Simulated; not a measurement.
Single-point calculation of Ta₉N₈ (part 1 of 2)

- system: Ta₉N₈ (slab, 34 atoms in the cell)
- method: DFT PBEsol, scalar-relativistic, plane waves, PAW, no spin polarisation

The structure derives from an entry of the Crystallography Open Database. It belongs to a series of runs on one base structure; here: (1 1 2) slab cut from the bulk. Figures and captions count atoms from 1; the log counts them from 0 in places.

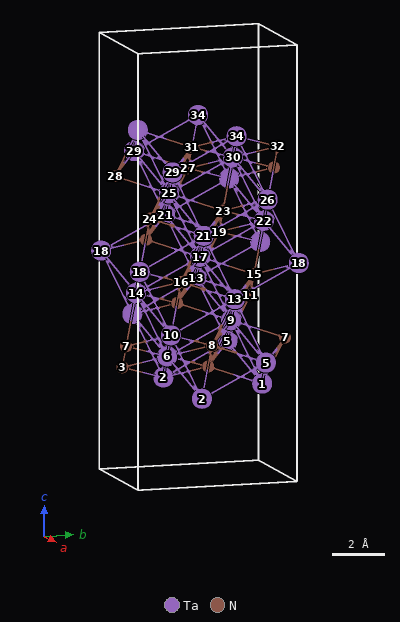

*The input geometry (ball-and-stick view of the cell of the calculation, with the vacuum cut short, seen slightly off an axis; atoms are numbered from 1 in the order of the input). An atom can appear more than once, as a periodic image.*

Near neighbours in the periodic cell (some may lie outside the picture): Ta has 3 N at 2.22 Å and 4 Ta at 2.89 to 2.93 Å; N has 5 Ta at 2.22 Å; Ta has 5 N at 2.22 Å and 7 Ta at 2.89 to 2.93 Å; N has 6 Ta at 2.22 Å; Ta has 6 N at 2.22 Å and 8 Ta at 2.89 to 2.93 Å.

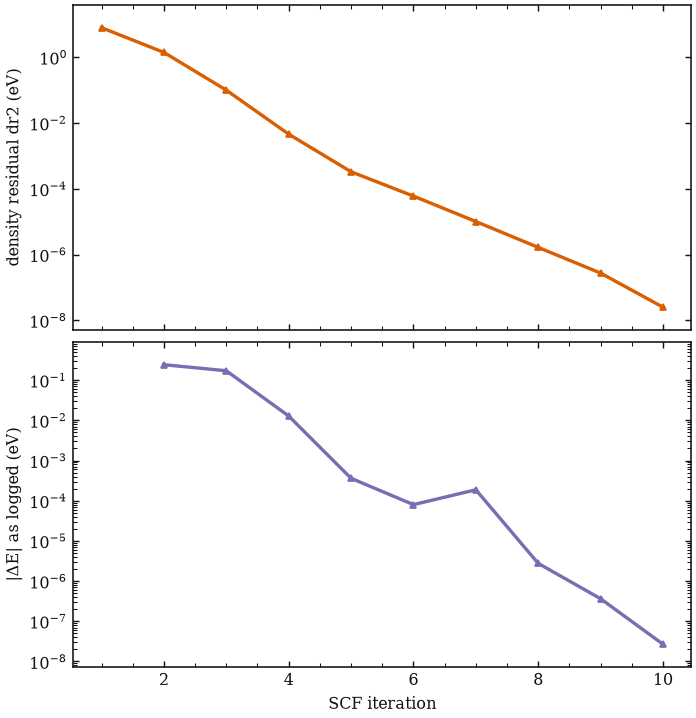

*Convergence of the self-consistent field: density residual dr2 and size of the energy change against the SCF iteration.*

The residual falls at every step.

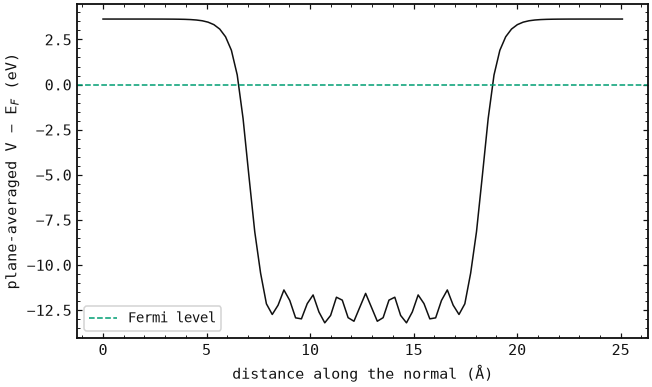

*Plane average of the electrostatic potential energy of an electron across the cell, from the Fermi level.*

The vacuum level lies 3.63 eV above the Fermi level.

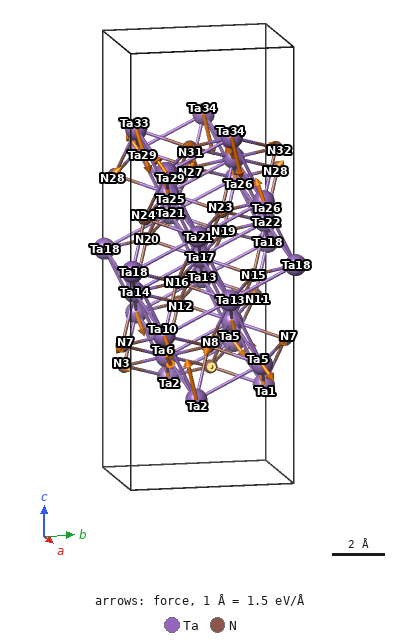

*Forces on the atoms as orange arrows (ball-and-stick view of the cell of the calculation, with the vacuum cut short, seen slightly off an axis; atoms are numbered from 1 in the order of the input); the smallest are left out.*

The largest act on Ta1, Ta2, Ta33, Ta34 (2.75 eV/Å); Ta9, Ta10, Ta25, Ta26 (1.50 eV/Å); Ta5, Ta6, Ta29, Ta30 (1.31 eV/Å). The geometry is not a stationary point of this energy.

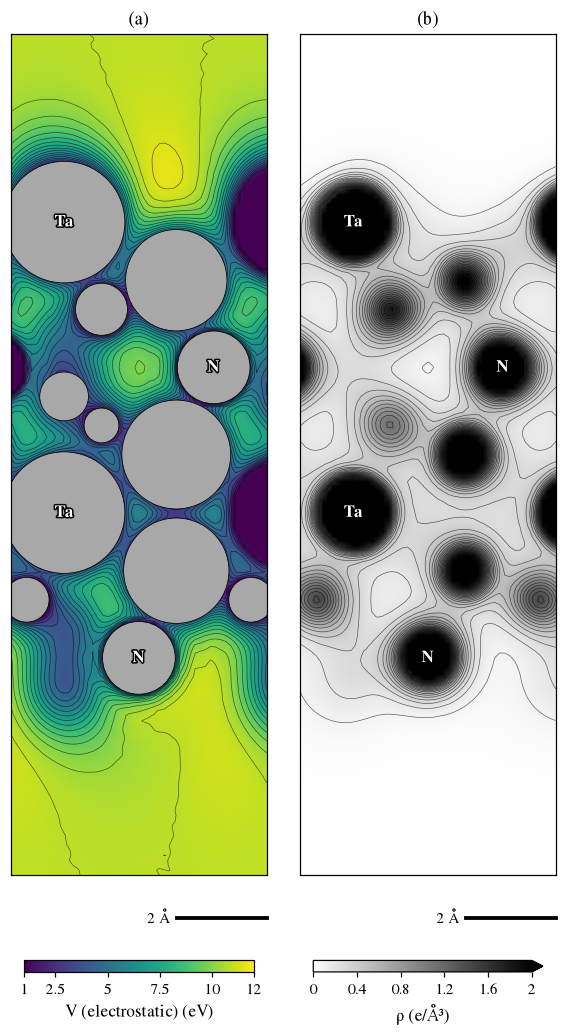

*(a) electrostatic potential energy of an electron; (b) valence pseudo-density on the (010) plane of the calculation cell, a cut from vacuum to vacuum. Grey discs, where drawn, cover atomic cores.*

Atoms in the plane: N and Ta. The density dies away to nearly zero in the vacuum. The plotted fields are those of the smooth pseudo-waves, so they aren't physical inside the PAW spheres.

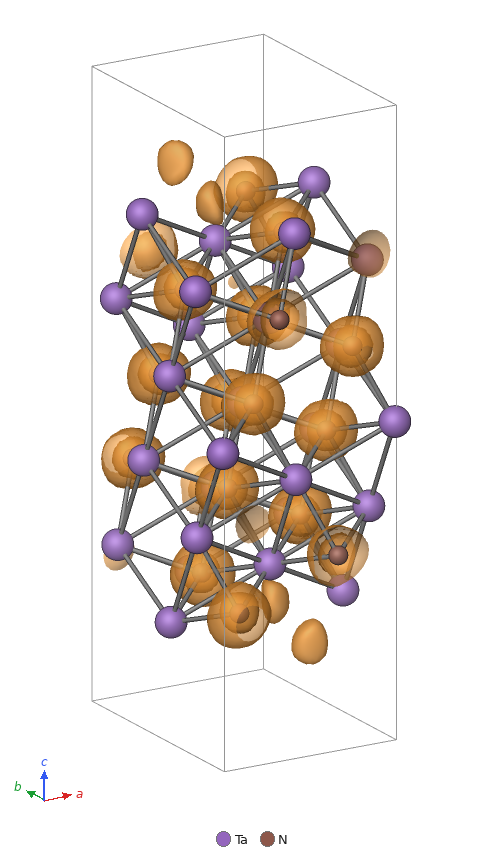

*Isosurface of the ELF at 0.75 (orange), seen at an oblique angle. Core shells and regions of very low density are left out. Sticks mark near contacts.*

Profiles from the grid: Ta–N (2.22 Å): the ELF is about 0.15 at the midpoint (a polar contact without a shared pair, in a metal). Ta–Ta (2.89 Å): the ELF is about 0.30 at the midpoint; no shared electron pair.

These pictures come from the run below.

The input:
```yaml
crystal:
  lattice:
    - [5.0047014719, 0.0, 0.0]
    - [0.0, 6.5343660552, 0.0]
    - [0.0, 0.0, 25.3664646619]
  atoms:
    - { symbol: Ta, position: [0.5, 0.902231673, 0.295665955] }
    - { symbol: Ta, position: [0.0, 0.402231673, 0.295665955] }
    - { symbol: "N", position: [0.1666666667, 0.1033475094, 0.3212077107] }
    - { symbol: "N", position: [0.3333333333, 0.6033475094, 0.3212077107] }
    - { symbol: Ta, position: [0.0, 0.8044633459, 0.3467494663] }
    - { symbol: Ta, position: [0.5, 0.3044633459, 0.3467494663] }
    - { symbol: "N", position: [0.6666666667, 0.0055791824, 0.3722912219] }
    - { symbol: "N", position: [0.8333333333, 0.5055791824, 0.3722912219] }
    - { symbol: Ta, position: [0.5, 0.7066950189, 0.3978329775] }
    - { symbol: Ta, position: [0.0, 0.2066950189, 0.3978329775] }
    - { symbol: "N", position: [0.1666666667, 0.9078108553, 0.4233747331] }
    - { symbol: "N", position: [0.3333333333, 0.4078108553, 0.4233747331] }
    - { symbol: Ta, position: [0.0, 0.6089266918, 0.4489164888] }
    - { symbol: Ta, position: [0.5, 0.1089266918, 0.4489164888] }
    - { symbol: "N", position: [0.6666666667, 0.8100425283, 0.4744582444] }
    - { symbol: "N", position: [0.8333333333, 0.3100425283, 0.4744582444] }
    - { symbol: Ta, position: [0.5, 0.5111583648, 0.5] }
    - { symbol: Ta, position: [0.0, 0.0111583648, 0.5] }
    - { symbol: "N", position: [0.1666666667, 0.7122742012, 0.5255417556] }
    - { symbol: "N", position: [0.3333333333, 0.2122742012, 0.5255417556] }
    - { symbol: Ta, position: [0.0, 0.4133900377, 0.5510835112] }
    - { symbol: Ta, position: [0.5, 0.9133900377, 0.5510835112] }
    - { symbol: "N", position: [0.6666666667, 0.6145058742, 0.5766252669] }
    - { symbol: "N", position: [0.8333333333, 0.1145058742, 0.5766252669] }
    - { symbol: Ta, position: [0.5, 0.3156217107, 0.6021670225] }
    - { symbol: Ta, position: [0.0, 0.8156217107, 0.6021670225] }
    - { symbol: "N", position: [0.1666666667, 0.5167375472, 0.6277087781] }
    - { symbol: "N", position: [0.3333333333, 0.0167375472, 0.6277087781] }
    - { symbol: Ta, position: [0.0, 0.2178533836, 0.6532505337] }
    - { symbol: Ta, position: [0.5, 0.7178533836, 0.6532505337] }
    - { symbol: "N", position: [0.6666666667, 0.4189692201, 0.6787922893] }
    - { symbol: "N", position: [0.8333333333, 0.9189692201, 0.6787922893] }
    - { symbol: Ta, position: [0.5, 0.1200850566, 0.704334045] }
    - { symbol: Ta, position: [0.0, 0.6200850566, 0.704334045] }
basis:
  ecutwfc: 420
kpoints:
  mp_grid: { grid: [7, 6, 1] }
hamiltonian:
  xc: pbesol
scf:
  occupations: { method: gaussian, width: 0.1 }
output:
  forces: true
  stress: true
  eigenvalues: true
  write_density: true
  write_potential: true
  elf: true
  volumetric_format: npy
efield:
  axis: 3
  dipole_correction: true
  ramp_width: 0.04
```

Launched with:
```bash
dft run input.yaml --threads 4 --pin off --max-ram 10240MiB --backend cpu --events-out ev --progress --plain --runs-dir out
```

The program's output:
```
Engine: dft, aarch64-unknown-linux-gnu
Pseudopotentials: kind: paw
Pseudopotential: Ta, paw, valence charge 13, recommended cutoff 420 eV (normal), Ta.paw
Pseudopotential: N, paw, valence charge 5, recommended cutoff 420 eV (normal), N.paw
Functional definition: PBEsol
  exchange = pbesol_x
  correlation = pbesol_c
Crystal: 34 atoms, lattice volume = 829.548 Å³
Basis set: ecut = 420 eV, 16221 PW (Γ), exchange–correlation on 72×90×360 points (8 copies of the dense FFT grid, shifted against one another)
Bands: 191, of which v1, the nominal top of the filled ones, is band 157 counted from 1 (156 counted from 0)
Symmetry: 2 space group operations
k-points: 16 of 42 (time reversal used)
Non-local potential: Ta, projectors of the file, l = 0: 3, l = 1: 2, l = 2: 2, l = 3: 1
Non-local potential: N, projectors of the file, l = 0: 2, l = 1: 2, l = 2: 1
PAW form: soft (Blöchl's): semilocal exchange-correlation on the pseudo side does not see the compensation charge
PAW frozen core: Ta, regenerated for the run's functional, and the local potential with it (the file was generated under x = pbe(κ = 0.804, μ = 0.2195149727645171), c = pbe(β = 0.06672455060314922))
PAW frozen core: N, regenerated for the run's functional, and the local potential with it (the file was generated under x = pbe(κ = 0.804, μ = 0.2195149727645171), c = pbe(β = 0.06672455060314922))
PAW one-centre angular grid: Ta, 590 points (default); XC on 64 Gauss nodes
PAW one-centre angular grid: N, 110 points (default); XC on 64 Gauss nodes
Initial density: superposition of atomic densities (neutral atoms: chi_scale 0, normalization atom), corrected by the library's trained network
Initial wavefunctions: pseudopotential atomic-orbital guess
Functional: x = pbesol(κ = 0.804, μ = 0.12345679012345678), c = pbesol(β = 0.046)
SCF iter   1: F=—  HF=-182593.497306 eV  |F-HF|=—  |Δ(HF+E_count)|=         —  Δρ=1.16e-2  dr2=7.91e0  ethr=1.77e-3  p=0.000 e·Å  D=1.12e-12 V/Å  ΔV_dip=-0.00 eV  dr2_dipole=3.57e-7  V_vac-E_F(+/−)=4.12/4.12 eV  ⟨swp⟩=8.0  Hψ=15080  notcnv=0  defer=11
efield: sawtooth ramp at fractional position 0.9800 (placed from the atoms, in the widest stretch of the axis that holds none; the zero of the levels goes with the place), width 0.0400; the density the first Hamiltonian is built on has a dipole p = 0.000 e·Å; the dipole correction subtracts the counter field D = 1.12e-12 V/Å, which shifts the + side's vacuum level by -0.00 eV against the − side's; the planar-averaged density in the ramp window peaks in size at 5.7e-6 e/Å³
preconditioner: auto → LDOS  [metal: Δε(μ)=0.033 eV  Ē_g=8.256 eV  σ=0.100 eV  W_gap=0.18  n_scr=168 (ndim 8)  ℏωp=16.8 eV  f_vac=0.467  D(μ)=16.52/eV (n_scr^D=98)  β→1.0]
SCF iter   2: F=—  HF=-182593.254956 eV  |F-HF|=—  |Δ(HF+E_count)|=   2.42e-1  Δρ=9.16e-3  dr2=1.40e0  ethr=1.77e-3  p=0.000 e·Å  D=2.54e-5 V/Å  ΔV_dip=-0.00 eV  dr2_dipole=4.01e-7  V_vac-E_F(+/−)=3.58/3.59 eV  ⟨swp⟩=2.5  Hψ=4825  notcnv=0  defer=363
SCF iter   3: F=—  HF=-182593.084134 eV  |F-HF|=—  |Δ(HF+E_count)|=   1.71e-1  Δρ=2.38e-3  dr2=9.97e-2  ethr=4.46e-4  p=0.000 e·Å  D=6.06e-6 V/Å  ΔV_dip=-0.00 eV  dr2_dipole=9.91e-11  V_vac-E_F(+/−)=3.73/3.73 eV  ⟨swp⟩=2.1  Hψ=4235  notcnv=0  defer=363
SCF iter   4: F=—  HF=-182593.071306 eV  |F-HF|=—  |Δ(HF+E_count)|=   1.28e-2  Δρ=3.92e-4  dr2=4.58e-3  ethr=3.18e-5  p=0.000 e·Å  D=5.69e-6 V/Å  ΔV_dip=-0.00 eV  dr2_dipole=2.87e-9  V_vac-E_F(+/−)=3.68/3.68 eV  ⟨swp⟩=3.2  Hψ=4995  notcnv=0  defer=363
SCF iter   5: F=—  HF=-182593.071667 eV  |F-HF|=—  |Δ(HF+E_count)|=   3.61e-4  Δρ=1.62e-4  dr2=3.29e-4  ethr=1.46e-6  p=0.000 e·Å  D=3.26e-6 V/Å  ΔV_dip=-0.00 eV  dr2_dipole=5.49e-9  V_vac-E_F(+/−)=3.65/3.65 eV  ⟨swp⟩=2.2  Hψ=4296  notcnv=0  defer=363
SCF iter   6: F=—  HF=-182593.071747 eV  |F-HF|=—  |Δ(HF+E_count)|=   7.99e-5  Δρ=4.96e-5  dr2=5.99e-5  ethr=1.05e-7  p=0.000 e·Å  D=1.61e-6 V/Å  ΔV_dip=-0.00 eV  dr2_dipole=1.71e-9  V_vac-E_F(+/−)=3.64/3.64 eV  ⟨swp⟩=3.1  Hψ=4948  notcnv=0  defer=363
SCF iter   7: F=—  HF=-182593.071934 eV  |F-HF|=—  |Δ(HF+E_count)|=   1.87e-4  Δρ=2.31e-5  dr2=1.01e-5  ethr=1.91e-8  p=0.000 e·Å  D=5.08e-7 V/Å  ΔV_dip=-0.00 eV  dr2_dipole=9.66e-12  V_vac-E_F(+/−)=3.64/3.64 eV  ⟨swp⟩=2.8  Hψ=4770  notcnv=0  defer=363
SCF iter   8: F=—  HF=-182593.071936 eV  |F-HF|=—  |Δ(HF+E_count)|=   2.76e-6  Δρ=1.17e-5  dr2=1.65e-6  ethr=3.22e-9  p=0.000 e·Å  D=1.64e-7 V/Å  ΔV_dip=-0.00 eV  dr2_dipole=6.69e-13  V_vac-E_F(+/−)=3.63/3.63 eV  ⟨swp⟩=3.0  Hψ=4382  notcnv=0  defer=363
SCF iter   9: F=—  HF=-182593.071937 eV  |F-HF|=—  |Δ(HF+E_count)|=   3.64e-7  Δρ=4.04e-6  dr2=2.73e-7  ethr=5.27e-10  p=0.000 e·Å  D=6.79e-8 V/Å  ΔV_dip=-0.00 eV  dr2_dipole=3.97e-12  V_vac-E_F(+/−)=3.63/3.63 eV  ⟨swp⟩=2.8  Hψ=4759  notcnv=0  defer=363
SCF iter  10: F=-182593.071937 eV  HF=-182593.071937 eV  |F-HF|=1.09e-8  |Δ(HF+E_count)|=   2.69e-8  Δρ=1.39e-6  dr2=2.51e-8  ethr=3.18e-11  p=0.000 e·Å  D=2.31e-8 V/Å  ΔV_dip=-0.00 eV  dr2_dipole=5.14e-13  V_vac-E_F(+/−)=3.63/3.63 eV  ⟨swp⟩=26.8  Hψ=29606  notcnv=0
SCF 1 converged in 10 iterations: F = -182593.071937 eV  dr2 = 2.51e-8
  greatest PAW one-centre occupation: 1.000 electrons in one spin orbital (limit 2), on the Ta atom at site 21 (counted from 0), in its partial waves of l = 0
WARN: The output density's exchange-correlation potential varies sharply where the density is thin. Do not read a vacuum level from v_tot or v_xc, or from such a field of the output density. On a cell that repeats whose density bears no net charge and no dipole along the vacuum's axis use v_es (v_loc + v_h of the components); under efield.dipole_correction with no amplitude use v_es + v_field, which holds any external_charges[].barrier, or the levels of the report's work_function block, which leave it out; under a non-zero efield.amplitude the vacuum is tilted and has no level; on a cell that repeats and bears such a dipole with no correction it is tilted too, and efield.dipole_correction with no amplitude gives each side of its ramp a level where efield: is served; in a cell that repeats whose density bears a net charge (total_charge, or a fill off its count) it is curved and has none; of a slab under crystal.periodic whose density bears no net charge use v_es, which has a level on each side, short of where the two are joined; of another it falls or rises all the way out and has none; of a slab beside external_charges read slab_vacuum_level instead, which it has where they leave it neutral. The grid or the basis barely resolves most such structure, and the values can differ between equally converged runs; as a rule a tighter scf.convergence.dr2_threshold does not remove it. Where the density itself ripples (under the LDA too) a higher basis.ecutwfc lessens it. The files hold the spikes' plane waves up to the density's cutoff. Files: v_tot_of_output_density and the like, and their columns of v_z.tsv (output.write_potential); v_xc_of_output_density and the like, and their columns of v_comp_z.tsv (output.write_potential_components). Measured: with its Gaussian average of σ = 0.25 Å subtracted twice, the exchange-correlation potential is over 0.1 eV at 2329 of the grid points where the equally averaged density (valence and model cores) is under 1e-3 e/Å³, and 0.464 eV at the most among them, at an averaged density of 1.8e-7 e/Å³. The input density's (outcome.potential() and, of a run that writes arrays, v_tot and v_xc) is over 0.1 eV, so measured, at 12 points of its own thin density, 0.173 eV at the most. See output.write_potential in the manual, Limitations
SCF converged after 10 iterations
Free energy (F): -182593.071937 eV
Harris-Foulkes:  -182593.071937 eV  (|F-HF|=1.09e-8)
Internal energy: -182592.985231 eV  (E = F + TS)
E sigma→0 (E₀):  -182593.028584 eV
Entropy (-TS):   -0.086706 eV (-2.550 meV/atom)
Fermi energy:    7.281392 eV
Dipole field:    D = 0.000000 V/Å  (p = 0.000002 e·Å, saw-weighted, corrected)
Work function:   Φ+ = 3.6314 eV   Φ− = 3.6315 eV
Levels:          The Fermi level and band energies are counted from a zero that moves with the ramp; work functions are not
```

Run time: the PBEsol single point behind this (34 atoms in its input) took 4.7 min of wall time on 4 threads of Arm Neoverse N1, with a peak memory of 3.9 GiB. The host was shared, so the time is rough. The program was a development build.
